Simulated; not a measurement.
**ZrO2: density, localisation and related maps**

Input file:

```
crystal:
  lattice:
    - [0.0, 2.4514083254, 2.4514083254]
    - [2.4514083254, 0.0, 2.4514083254]
    - [2.4514083254, 2.4514083254, 0.0]
  atoms:
    - { symbol: Zr, position: [0.0, 0.0, 0.0] }
    - { symbol: O, position: [0.25, 0.25, 0.25] }
    - { symbol: O, position: [0.75, 0.75, 0.75] }
basis:
  ecutwfc: 520.0
kpoints:
  mp_grid: { grid: [8, 8, 8] }
hamiltonian:
  xc: pbe
scf:
  occupations: { method: gaussian, width: 0.05 }
output:
  forces: true
  stress: true
  eigenvalues: true
  write_density: true
  write_potential: true
  elf: true
  volumetric_format: npy
```

Command:

```sh
dft run input.yaml --threads 1 --pin off --max-ram 2048MiB --backend cpu --events-out ev --progress --plain --runs-dir out
```

Below, planes, directions and counts refer to the conventional cell (a = 4.90 Å, b = 4.90 Å, c = 4.90 Å, α = 90.00°, β = 90.00°, γ = 90.00°).

Space group Fm-3m; computed pressure about 39 GPa in this cell.

All numbers below come from DFT PBE, scalar-relativistic, plane waves, PAW.

Core electrons are frozen (PAW), and the valence fields are smoothed inside the atomic spheres.

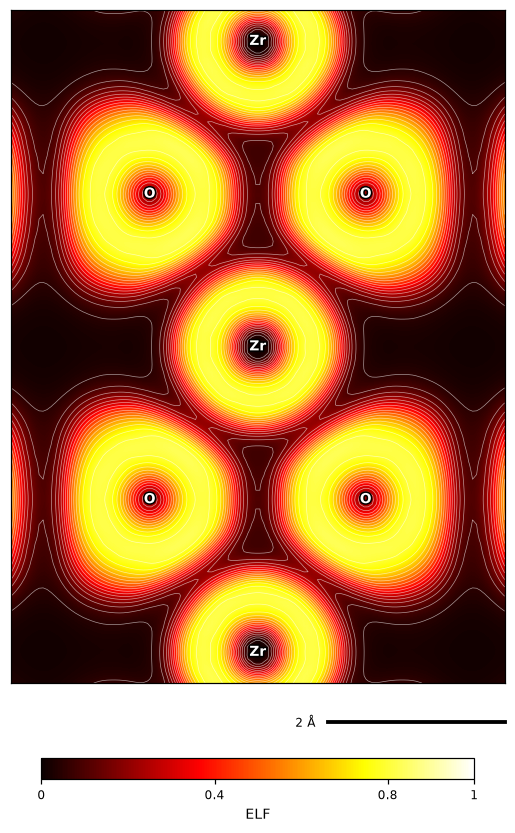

Figure 1. ELF on the (110) plane of the conventional cell.

**Describe what can be read from this map.**

- Atoms in the plane: Zr and O.
- Zr–O (2.12 Å): the ELF peaks at about 0.85 in the valence shell of O, 0.6 Å from its nucleus, and drops to about 0.20 between the two atoms (no localised pair shows between them).
- The features right at Zr lie inside the PAW spheres, where the map follows smoothed inner orbitals and isn't to be read closely.

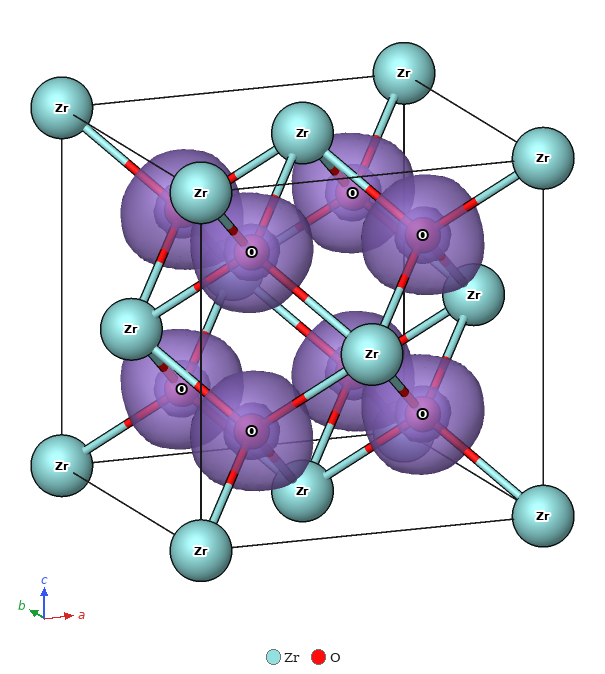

Figure 2. Isosurface of the ELF at 0.7 (purple), seen slightly off an axis. Core shells and regions of very low density are left out. Sticks mark near contacts.

**Describe the localisation domains.**

At this value the surface marks out eight regions wrapped around O (the valence shell of each), counted in one cell of 12 atoms. Regions shared between cells count once.

**Does the calculation make it a metal, or give it a gap?**

It is gapped, with a Kohn–Sham gap of 3.7 eV on the k-point mesh, an upper bound to the gap of this method.

Timing: the PBE single point behind this (3 atoms in its input) needed 1.3 s on one thread of Arm Neoverse V2. The host was shared, so the time is rough. The program was a development build.
